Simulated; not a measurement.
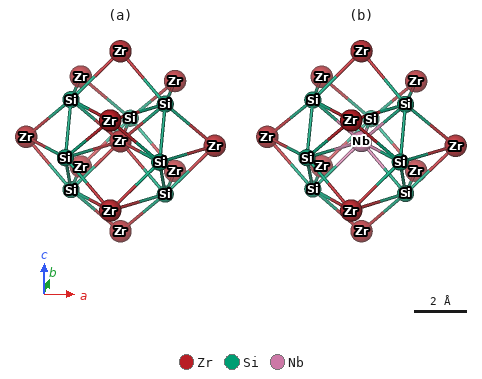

Left: perfect ZrSi. Right: the same region with one point defect, after relaxing the atoms in a supercell of 24 sites. A ball-and-stick model of the atoms within 3.8 Å of one point, seen from a free direction.

Method: DFT PBEsol, scalar-relativistic, plane waves, PAW. (plane-wave cutoff 420 eV; k-point mesh 4 × 4 × 4; occupations gaussian; smearing width 0.1 eV; mesh shifted by (0.5, 0.5, 0.5); no spin polarisation) The cell is small and the k-mesh coarse, so the numbers are rough. The axes drawn are those of the host's conventional cell.

What kind of defect was made?

Answer. A zirconium atom is replaced by niobium.

The charge state of the cell is 0.

What does the relaxation do around it?

Answer. In the host the Zr atom has 7 Si at 2.72 to 2.89 Å; the Nb atom ends with 7 Si at 2.68 to 2.86 Å. Of the host's atoms, a silicon atom moves furthest from its site, by 0.06 Å. Relaxing the atoms from the host's sites lowers the energy by 0.05 eV. At a tolerance of 0.02 Å the relaxed supercell has space group Amm2.

Wall times with 24 atoms in the input, where recorded: PBEsol single point, 7.9 s; PBEsol relaxation, 63 s. They ran on 4 threads of Intel Xeon Platinum 8259CL (Skylake/Cascade Lake). Each time covers all that its run computed. The machines were shared, and the program was a development build.
